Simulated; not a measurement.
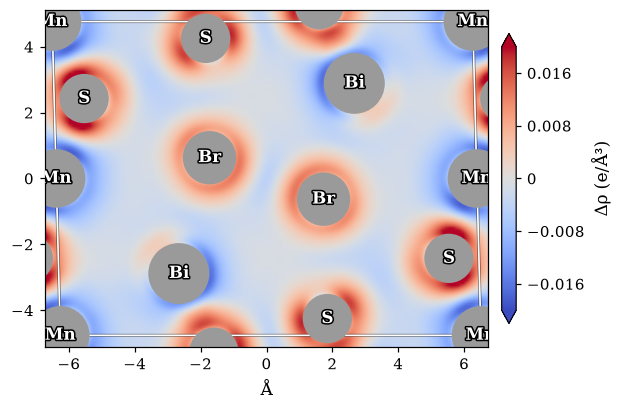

MnBiS2Br: difference of two self-consistent densities at the same geometry, ρ(r2SCAN) − ρ(PBEsol), on the (010) plane of the conventional cell of the magnetic structure. Grey discs cover the cores, where the PAW densities can't be compared. Cores are masked to 0.9 Å (Mn), 0.9 Å (Bi), 0.7 Å (S) and 0.8 Å (Br).

Space group C2/m; spin-polarised. Spin-orbit coupling, left out here, splits and shifts the levels of such heavy elements, by tenths of an eV up to several eV. The cell comes from a database of computed structures, not from a measurement.

Both runs: unnamed code, scalar-relativistic, plane waves and PAW, same cutoff, k-points and PAW files (made with PBE).

```
Mn Bi S Br
1.0
    12.76846    0.00000    0.00000
     0.00000    3.94346    0.00000
    -0.24856    0.00000    9.52515
Mn Bi S Br
4 4 8 4
Direct
  0.50000 0.00000 0.00000
  0.00000 0.50000 0.00000
  0.50000 0.00000 0.50000
  0.00000 0.50000 0.50000
  0.71453 0.50000 0.80315
  0.21453 0.00000 0.80315
  0.78547 0.00000 0.19685
  0.28547 0.50000 0.19685
  0.63604 0.50000 0.05352
  0.13604 0.00000 0.05352
  0.57132 0.00000 0.75466
  0.07132 0.50000 0.75466
  0.86396 0.00000 0.94648
  0.36396 0.50000 0.94648
  0.92868 0.50000 0.24534
  0.42868 0.00000 0.24534
  0.63426 0.50000 0.43396
  0.13426 0.00000 0.43396
  0.86574 0.00000 0.56604
  0.36574 0.50000 0.56604
```

Question: What differs between the two levels of theory?

Answer: Against PBEsol, and outside the masked cores, the largest gain lies at the edge of the masked core of S, and the largest loss lies at the edge of the masked cores of Mn and Bi. Bader charges are Mn +1.17, Bi +1.24, S −0.90 and Br −0.62 e with PBEsol and Mn +1.31, Bi +1.36, S −0.99 and Br −0.68 e with r2SCAN. At this volume the pressure is −3 GPa with PBEsol and −1 GPa with r2SCAN. The gap on the mesh is 1.03 eV with PBEsol and 1.71 eV with r2SCAN. The integrated |spin density| goes from 9.6 to 9.7 μB in the cell of the calculation, and part of the map comes from this change.

Run times: 13 min (r2SCAN) and 13 min (base cell), on 2 threads of Arm Neoverse N1, on a shared host.
